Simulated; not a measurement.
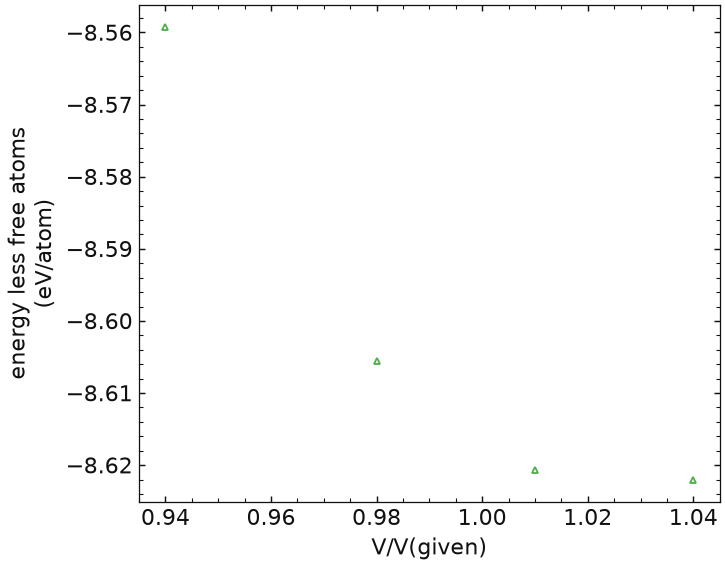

The figure shows the energy less free atoms against V/V(given).

Computed with an electronic-structure code: periodic Kohn-Sham DFT of a crystal at fixed atoms, scaled to the stated factor times the given cell; pressure positive in compression, energy less spherical unpolarised free atoms. Level: PBE.

Q: For which of these solids was it computed?
A. ZnS, P6_3mc (No. 186), 19.6 Å³/atom
B. TaN, P6/mmm (No. 191), 11.3 Å³/atom
C. TiO₂, I4_1/amd (No. 141), 11.4 Å³/atom

A: C, TiO₂: energy less free atoms from −8.6220 eV/atom to −8.5593 eV/atom. The others give: ZnS, energy less free atoms from −3.4114 eV/atom to −3.3877 eV/atom; TaN, energy less free atoms from −9.7812 eV/atom to −9.6779 eV/atom.

For TaN, limits of the calculation: no spin-orbit coupling on heavy atoms; the atomic fractions, and in a volume scan the shape, are frozen while scaling, which makes layered, chain and framework solids too stiff.

For TiO₂, limits of the calculation: the atomic fractions, and in a volume scan the shape, are frozen while scaling, which makes layered, chain and framework solids too stiff.

For ZnS, limits of the calculation: the atomic fractions, and in a volume scan the shape, are frozen while scaling, which makes layered, chain and framework solids too stiff.

Time and hardware: 12 timed runs behind this (inputs of 4 to 6 atoms) needed 36 to 92 s of wall time each (median 62 s), on 1 to 2 threads of various Intel Xeon processors. Launch command of the longest: `dft run input.yaml --threads 2 --pin off --max-ram 6144MiB --backend cpu --events-out ev --progress --plain --runs-dir out`. The hosts were shared with other jobs. The program was a development build.
